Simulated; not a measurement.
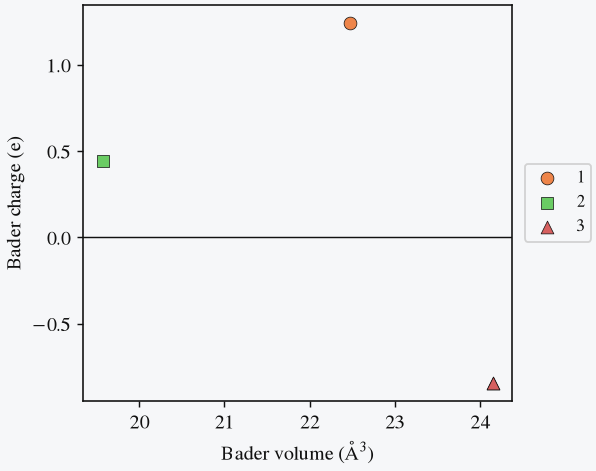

Bader charges of the atoms (positive: electrons lost), against the volumes of their basins.

Calculation on AgBiS2, space group R-3m, 4 atoms in the cell.

DFT PBE, scalar-relativistic, plane waves, PAW, no spin polarisation, 12×12×12 k mesh, 420 eV cutoff, Gaussian smearing of 0.02 eV.

**Which number is which element?**

1 is Bi; 2 is Ag; 3 is S. The Bader charges are Bi +1.24 e, Ag +0.44 e and S −0.84 e.

Spin-orbit coupling is left out, which matters for Bi.

The PBE single point behind this (4 atoms in its input) took 1.9 min of wall time on one thread of Arm Neoverse V1. The host was shared with other jobs. The program was a development build.
